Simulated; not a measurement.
## Al₂O₃: 7 runs along one coordinate

System: Al₂O₃ (P-1, 5 atoms in the cell).
Method: DFT PBE+D3(BJ), scalar-relativistic, plane waves, PAW, no spin polarisation.

The 7 runs differ only in the geometry, by a strain of the cell at fixed fractional positions. Against run 4, the strain is εxx = −0.01 η, εxy = η and εyy = −0.01 η. The structure derives from a Materials Project entry.

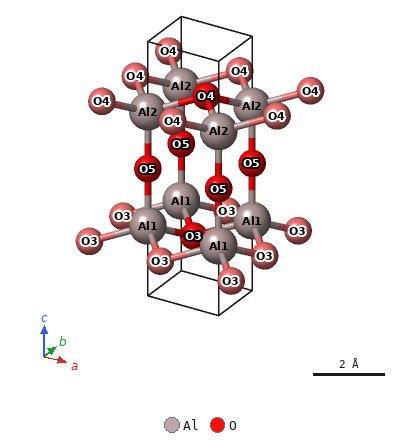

Figure 1. The structure of run 4 (ball-and-stick view of the cell of the calculation, seen slightly off an axis; neighbours outside the cell are drawn fainter; atoms are numbered from 1 in the order of the input).

## Input of run 4
```yaml
crystal:
  lattice:
    - [2.9963160491, 0.0224723704, 0.0]
    - [-1.478696381, 2.5836496311, 0.0]
    - [0.0, 0.0, 7.4489467441]
  atoms:
    - { symbol: Al, position: [0.0, 0.0, 0.2752945179] }
    - { symbol: Al, position: [0.0, 0.0, 0.7247054821] }
    - { symbol: O, position: [0.3333333333, 0.6666666667, 0.1953369158] }
    - { symbol: O, position: [0.6666666667, 0.3333333333, 0.8046630842] }
    - { symbol: O, position: [0.0, 0.0, 0.5] }
basis:
  ecutwfc: 420
kpoints:
  mp_grid: { grid: [12, 12, 4] }
hamiltonian:
  xc: pbe
  dispersion: d3bj
scf:
  occupations: { method: gaussian, width: 0.05 }
output:
  forces: true
  stress: true
  eigenvalues: true
```

Command:
```bash
dft run input.yaml --threads 1 --pin off --max-ram 2560MiB --backend cpu --events-out ev --progress --plain --runs-dir out
```

Lattice vectors (Å) and fractional positions of run 4:
```
   2.996316    0.022472    0.000000
  -1.478696    2.583650    0.000000
   0.000000    0.000000    7.448947
Al  0.000000  0.000000  0.275295
Al  0.000000  0.000000  0.724705
O   0.333333  0.666667  0.195337
O   0.666667  0.333333  0.804663
O   0.000000  0.000000  0.500000
```

Run 5 differs from it as follows:
```diff
-    - [2.9963160491, 0.0224723704, 0.0]
-    - [-1.478696381, 2.5836496311, 0.0]
+    - [2.9963160491, 0.0374539506, 0.0]
+    - [-1.4657219519, 2.576158841, 0.0]
```

## Results, with one run withheld

| run | strain parameter η (%) | free energy per atom, from the lowest run given (meV) | pressure (GPa) | gap on the mesh (eV) |
| --- | --- | --- | --- | --- |
| 1 | −2.7502 | 6.80 | 0.20 | 2.34 |
| 2 | −1.7501 | 1.35 | 0.04 | 2.39 |
| 3 | −0.2500 | 0.00 | 0.00 | 2.41 |
| 4 | 0.0000 | 0.57 | 0.01 | 2.40 |
| 5 | 0.5000 | ? | ? | ? |
| 6 | 0.7500 | 3.62 | 0.10 | 2.37 |
| 7 | 1.0001 | 5.10 | 0.15 | 2.35 |

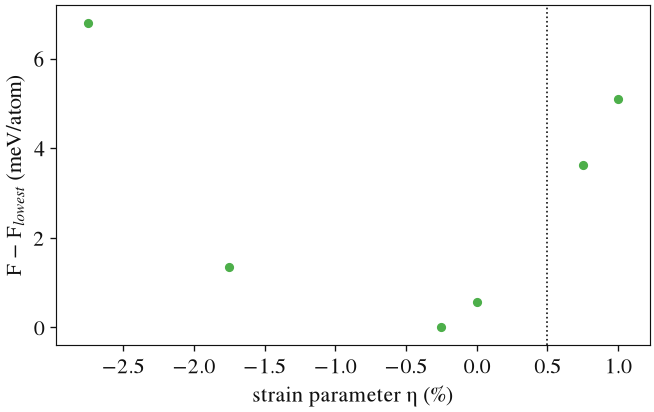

Figure 2. Free energy per atom of the runs given; the dotted line marks run 5.

Fit the runs given and predict run 5.

A cubic polynomial in the coordinate, fitted to the 6 runs given, misses them by at most 0.01 meV per atom. With x = η + 0.5000, it reads F = −0.3418 + 0.91387 x + 1.8111 x² − 0.0024272 x³ (meV per atom). At run 5 it gives 2.38 meV per atom, and the run itself gives 2.38. The fit has its minimum at η = −0.7522 %. The gap on the mesh lies between 2.34 eV (run 1) and 2.41 eV (run 3); run 5 has 2.38 eV. These are gaps of this functional on this mesh, which can miss the band edges; they aren't the measured gap.

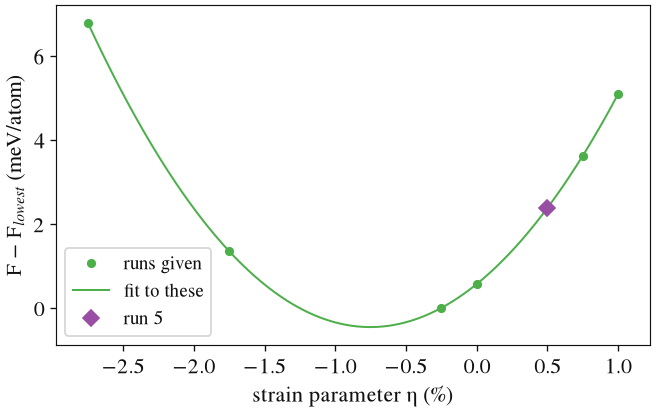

Figure 3. The fit and the withheld run.

## Output, shortened to warnings, some set-up lines, iterations and results (run 5)
```
Basis set: ecut = 420 eV, 1113 PW (Γ), exchange–correlation on 48×40×100 points (8 copies of the dense FFT grid, shifted against one another)
Symmetry: 2 space group operations
k-points: 292 of 576
Initial density: superposition of atomic densities (neutral atoms: chi_scale 0, normalization atom), corrected by the library's trained network
[...]
SCF iter   1: F=—  HF=-2784.439349 eV  |F-HF|=—  |Δ(HF+E_count)|=         —  Δρ=1.98e-3  dr2=5.39e-3  ethr=1.77e-3  ⟨swp⟩=5.9  Hψ=28990  notcnv=0
SCF iter   2: F=—  HF=-2784.439122 eV  |F-HF|=—  |Δ(HF+E_count)|=   2.27e-4  Δρ=2.00e-3  dr2=1.67e-3  ethr=2.25e-5  ⟨swp⟩=2.6  Hψ=11428  notcnv=0  defer=273
SCF iter   3: F=—  HF=-2784.438995 eV  |F-HF|=—  |Δ(HF+E_count)|=   1.27e-4  Δρ=7.10e-4  dr2=2.19e-4  ethr=6.94e-6  ⟨swp⟩=2.3  Hψ=7274  notcnv=0
SCF iter   4: F=—  HF=-2784.439088 eV  |F-HF|=—  |Δ(HF+E_count)|=   9.34e-5  Δρ=3.29e-4  dr2=3.27e-5  ethr=9.12e-7  ⟨swp⟩=2.2  Hψ=6530  notcnv=0
SCF iter   5: F=—  HF=-2784.438777 eV  |F-HF|=—  |Δ(HF+E_count)|=   3.11e-4  Δρ=1.03e-4  dr2=2.89e-6  ethr=1.36e-7  ⟨swp⟩=2.0  Hψ=7592  notcnv=0
SCF iter   6: F=—  HF=-2784.438779 eV  |F-HF|=—  |Δ(HF+E_count)|=   1.78e-6  Δρ=2.71e-5  dr2=1.67e-7  ethr=1.20e-8  ⟨swp⟩=2.0  Hψ=7274  notcnv=0
SCF iter   7: F=-2784.438779 eV  HF=-2784.438779 eV  |F-HF|=7.33e-9  |Δ(HF+E_count)|=   2.40e-7  Δρ=3.63e-6  dr2=5.81e-9  ethr=4.17e-10  ⟨swp⟩=5.0  Hψ=20552  notcnv=0
SCF 1 converged in 7 iterations: F = -2784.438779 eV  dr2 = 5.81e-9
SCF converged after 7 iterations
Free energy (F): -2784.438779 eV
Harris-Foulkes:  -2784.438779 eV  (|F-HF|=7.33e-9)
Internal energy: -2784.438779 eV  (E = F + TS)
E sigma→0 (E₀):  -2784.438779 eV
Fermi energy:    6.535665 eV
--- Per-component energies (eV) ---
  E_band       = -51.533960
  E_kinetic    = 583.814340
  E_local      = -1291.502334  (includes V_loc(G=0)·N_el)
  E_nonlocal   = 163.867899
  E_hartree    = 476.618002
  E_xc         = -303.716583
  E_vxc        = -344.038441  (∫ρ·V_xc dr)
  E_paw        = -1411.239637  (= ΣΔE_a)
  E_vpaw       = -116.919724  (= ΣTr[D̂ρ^β])
  E_aug_tail   = 0.007556  (compensation charges beyond the density's cutoff)
  E_ewald      = -1001.420918
  E_disp       = -0.867104  (pairwise vdW)
  E_smearing   = -0.000000  (= −TS)
  E_closure    = -0.000000  (closes the sum)
  Σ components = -2784.438779   (vs F -2784.438779, Δ=0.00e0)
--- Forces (eV/Å), atoms counted from 1 ---
  atom   1  Al    -0.18033460     0.01190065     0.00702377
  atom   2  Al     0.18033460    -0.01190065    -0.00702377
  atom   3  O      0.21756742    -0.01178392    -0.00698098
  atom   4  O     -0.21756742     0.01178392     0.00698098
  atom   5  O      0.00000000     0.00000000     0.00000000
  max |Σ_I F_I| component: 0.00e0 eV/Å
--- Stress (GPa, compression-positive) ---
        0.091185      -3.129238      -1.200513
       -3.129247       0.124817       0.036898
       -1.200513       0.036925      -0.016468
  P = ⅓ Tr σ = 0.0665 GPa (0.665 kbar)
```

Cost: 7 timed runs behind this (PBE+D3(BJ) single point; inputs of 5 atoms) took 12 to 13 s of wall time each (median 13 s), on one thread of Arm Neoverse V2. The hosts were shared, so the times are rough. The program was a development build.
